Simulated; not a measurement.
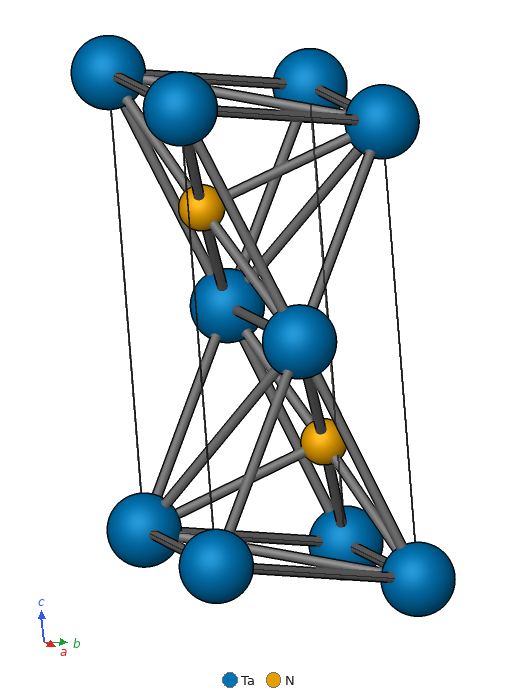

This ball-and-stick model is shown slightly off an axis. The wireframe shows the unit cell.

Lattice parameters: a = 3.005 Å, b = 3.193 Å, c = 5.300 Å, α = 90.68°, β = 106.40°, γ = 116.78°.

Bonds shown: N–Ta up to 2.71 Å, Ta–Ta up to 3.25 Å (cut-off distances).

Q: Determine the stoichiometry.

A: TaN. The cell holds 2 Ta, 2 N, counting shared atoms by their share.

Q: From which higher-symmetry structure does this one deviate slightly?

A: It is a distorted form of a face-centred cubic structure, space group Fm-3m (No. 225) within 0.45 Å: rock salt (NaCl type).

The structure comes from a structure as deposited in the Crystallography Open Database. The cell was then strained or its atoms displaced on purpose. A calculation with the program used it as input.

At this level of theory the run's own cell isn't at rest (compressed, at 5 GPa), so its distances can differ from those at equilibrium, the more so the softer the solid.

A run of the PBE single point behind this (4 atoms in its input) took 52 s of wall time on 2 threads of Intel Xeon Platinum 8259CL (Skylake/Cascade Lake), with a peak memory of 1.1 GiB. The host was shared, and the program was a development build.
